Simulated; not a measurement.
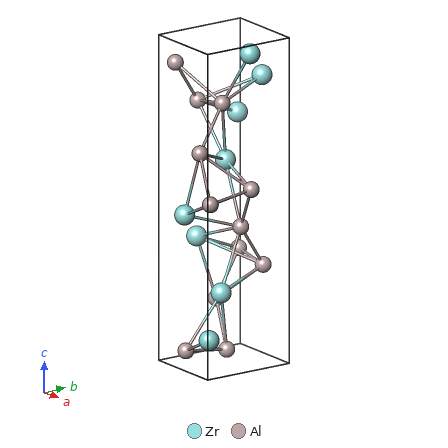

System: Zr₂Al₃, space group Fdd2 (No. 43). The picture shows the cell.

Structure:
```
CELL_PARAMETERS angstrom
4.77682 0.00000 -2.76872
-4.77682 0.00000 -2.76872
0.00000 13.82881 0.00000
ATOMIC_POSITIONS crystal
Zr 0.42801 0.56130 0.61373
Zr 0.92801 0.06130 0.11373
Zr 0.56130 0.42801 0.21907
Zr 0.06130 0.92801 0.71907
Zr 0.56130 0.92801 0.86373
Zr 0.06130 0.42801 0.36373
Zr 0.92801 0.56130 0.96907
Zr 0.42801 0.06130 0.46907
Al 0.12806 0.12806 0.91640
Al 0.62806 0.62806 0.41640
Al 0.62806 0.12806 0.66640
Al 0.12806 0.62806 0.16640
Al 0.43606 0.57164 0.03092
Al 0.93606 0.07164 0.53092
Al 0.57164 0.43606 0.80188
Al 0.07164 0.93606 0.30188
Al 0.57164 0.93606 0.28092
Al 0.07164 0.43606 0.78092
Al 0.43606 0.07164 0.05188
Al 0.93606 0.57164 0.55188
```

Computed with an electronic-structure code: rigid opening of a crystal across a plane by lengthening cell vector c along the normal, one cut a cell, unrelaxed, by plane-wave density functional theory with PAW datasets, free energies less that of the undisturbed cell; scalar-relativistic. Level: PBEsol, no spin polarisation.

wave cutoff 420 eV; k mesh 8×8×3; occupations Gaussian; smearing width 0.15 eV; k shift (0, 0, 0) (mesh steps); start relaxed; height of the cut 0 (fraction of cell vector c).

What does the calculation give for the separation energy and traction against opening? The opening takes the values 0.0, 0.5, 1.0, 2.0, 3.0 Å.

The separation energy rises from 0.0 mJ/m² at opening 0.0 Å to 4225.6 mJ/m² at 3.0 Å. The traction goes from 0.02 GPa at opening 0.0 Å to 3.96 GPa at 3.0 Å, not monotonically, with a high of 22.82 GPa at 1.0 Å.

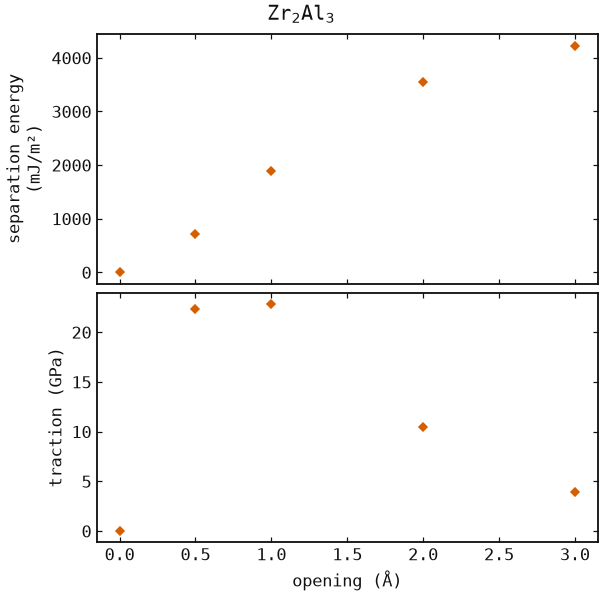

Run times: 5 of the runs behind this (PBEsol single point; inputs of 20 atoms) needed 41 s to 2.3 min of wall time each (median 1.7 min), on 2 threads of Intel Xeon at 2.8 GHz (Skylake/Cascade Lake). Launch command: `dft run input.yaml --threads 2 --pin off --max-ram 5120MiB --backend cpu --events-out ev --progress --plain --runs-dir out`. The hosts were shared with other jobs. The program was a development build.
